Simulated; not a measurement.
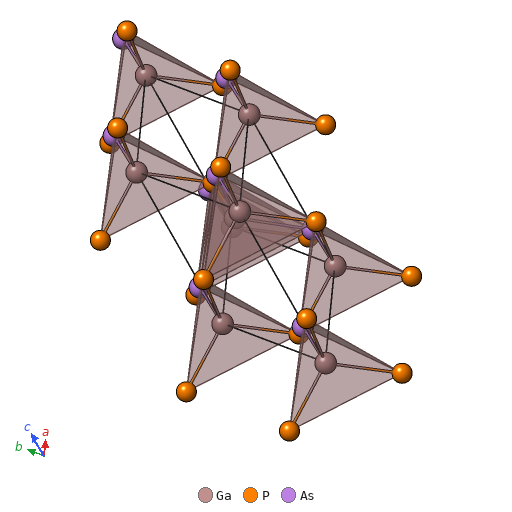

System: Ga₂AsP, space group R3m (No. 160). The picture shows the cell.

Input of the run:
```
crystal:
  lattice:
    - [1.9428603364, 1.1217109381, 6.3496146318]
    - [-1.9428603364, 1.1217109381, 6.3496146318]
    - [0.0, -2.2434218766, 6.3496146317]
  atoms:
    - { symbol: Ga, position: [0.9975633619, 0.9975633619, 0.9975633619] }
    - { symbol: Ga, position: [0.5025237488, 0.5025237488, 0.5025237488] }
    - { symbol: P, position: [0.6251131549, 0.6251131549, 0.6251131549] }
    - { symbol: As, position: [0.1247997244, 0.1247997244, 0.1247997244] }
basis:
  ecutwfc: 420
kpoints:
  mp_grid: { grid: [12, 12, 12] }
hamiltonian:
  xc: lda
scf:
  occupations: { method: fixed }
output:
  forces: true
  stress: true
  eigenvalues: true
  polarization: {}
elastic:
  mode: clamped_ion
  stencil: two_point
```

Command:
```bash
dft run input.yaml --threads 2 --pin off --max-ram 6144MiB --backend cpu --events-out ev --progress --plain --runs-dir out
```

How it was computed, with an electronic-structure code: proper piezoelectric stress tensor of an insulator from Berry phases at small strains, Voigt columns xx yy zz yz xz xy, Cartesian axes of the cell vectors; plane waves with PAW datasets, Γ-centred k mesh. Level: LDA, no spin polarisation.

- wave cutoff: 420 eV
- k mesh: 12×12×12
- occupations: fixed
- pressure: 0 GPa
- ions: clamped
- strain amplitude: 0.002

What does the calculation give for the piezoelectric tensor e in Voigt notation?

The largest component is e33 = −0.899 C/m². Eight components exceed 1 % of the largest: e15 = 0.450, e16 = −0.634, e21 = −0.634, e22 = 0.634, e24 = 0.450, e31 = 0.450, e32 = 0.450, e33 = −0.899 C/m².

```tsv
	xx	yy	zz	yz	xz	xy
x	0.000	0.000	0.000	0.000	0.450	-0.634
y	-0.634	0.634	0.000	0.450	0.000	0.000
z	0.450	0.450	-0.899	0.000	0.000	0.000
```

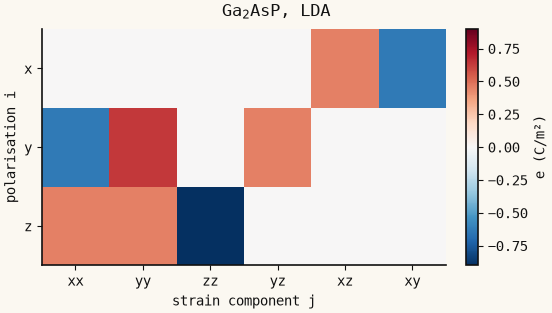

Run time: the LDA elastic-constant run behind this (4 atoms in its input) needed 11 min (wall time) on 2 threads of virtual AMD Turin (Zen 5), with a peak memory of 1.9 GiB. The host was shared with other jobs. The program was a development build.
